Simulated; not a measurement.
System: Co (slab).

Input

```
crystal:
  lattice:
    - [2.4564222521, 0.0, 0.0]
    - [-1.228211126, 2.1273240727, 0.0]
    - [0.0, 0.0, 20.9694135642]
  atoms:
    - { symbol: Co, position: [0.3333333333, 0.6666666667, 0.4053522991], spin: 1.8 }
    - { symbol: Co, position: [0.6666666667, 0.3333333333, 0.5], spin: 1.8 }
    - { symbol: Co, position: [0.3333333333, 0.6666666667, 0.5946477009], spin: 1.8 }
basis:
  ecutwfc: 420
kpoints:
  mp_grid: { grid: [12, 12, 1] }
hamiltonian:
  xc: pbesol
scf:
  occupations: { method: gaussian, width: 0.1 }
output:
  forces: true
  eigenvalues: true
  populations: true
  write_density: true
  write_potential: true
  elf: true
  volumetric_format: npy
magnetization:
  spin_polarized: true
relax:
  adjacent_minimum: "off"
  f_tol: 0.03
  max_steps: 70
  constraints: [{ sites: [0] }]
efield:
  axis: 3
  dipole_correction: true
  ramp_width: 0.04
```

Launched as:

```sh
dft run input.yaml --threads 1 --pin off --max-ram 2560MiB --backend cpu --events-out ev --progress --plain --runs-dir out
```

The fields are those of the relaxed geometry.

Spin-polarised.

Theory: DFT PBEsol, scalar-relativistic, plane waves, PAW.

**What can the converged valence pseudo-density, electron localisation function and spin density tell about the bonding?**

Co–Co (2.46 Å): ρ at the midpoint is about 0.36 e/Å³; the ELF is about 0.25 at the midpoint (no shared electron pair shows on this line).
The largest spin moments sit on Co: +1.8 μB (×3) in one cell of 3 atoms: parallel main moments (a ferromagnetic arrangement) in this solution. The cell of the calculation (3 atoms) carries 5.1 μB of net spin moment.

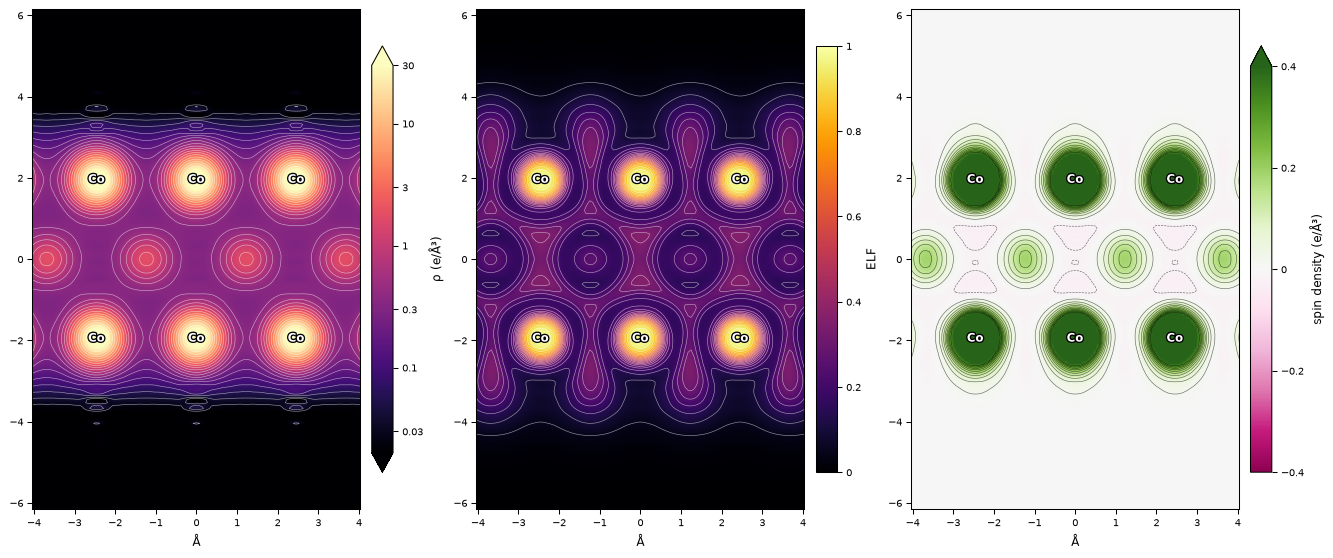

Computed valence pseudo-density, electron localisation function and spin density on the (11̄0) plane of the calculation cell, a cut from vacuum to vacuum, in this order. Atoms just off the plane (Co, 0.7 Å away) can leave unmarked features too.

A run of the PBEsol relaxation behind this (3 atoms in its input) took 34 s on one thread of Intel Xeon 6975P-C (Granite Rapids), with a peak memory of 0.47 GiB. The host was shared, so the time is rough. The program was a development build.
